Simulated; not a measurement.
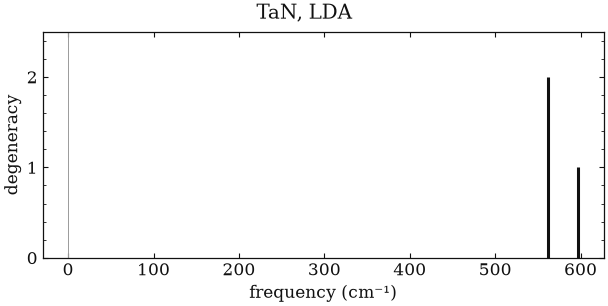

Computed with an electronic-structure code: harmonic phonon frequencies at the zone centre with atoms at rest in the given cell, without the long-range term of polar modes, the three translations left out, imaginary frequencies are negative; plane waves with PAW datasets, Γ-centred k mesh. Level: LDA, no spin polarisation.

wave cutoff 420 eV; k mesh 18×18×14; occupations Fermi–Dirac; smearing width 0.15 eV; pressure 9 GPa; phonon method linear response.

Structure:
```
CELL_PARAMETERS angstrom
2.88365 0.00000 0.00000
-1.44182 2.49731 0.00000
0.00000 0.00000 2.83235
ATOMIC_POSITIONS crystal
Ta 0.33333 0.66667 0.50000
N 0.00000 0.00000 0.00000
```

**Figure.** Zone-centre optical phonon frequencies (the three acoustic modes are left out) for TaN, space group P-6m2 (No. 187).

No frequency is imaginary, so the structure is stable to these displacements (zone-boundary modes weren't tested here). The highest mode lies at 597.4 cm⁻¹. The optical modes lie at 562.0 (×2), 597.4 cm⁻¹.

Caveats: metal sensitive to the k mesh.

The LDA phonon run behind this needed 54 s on one thread of Intel Xeon Platinum 8488C (Sapphire Rapids), with a peak memory of 0.9 GiB. The command was `dft run input.yaml --threads 1 --pin off --max-ram 3072MiB --backend cpu --events-out ev --progress --plain --runs-dir out`. The host was shared, and the program was a development build.
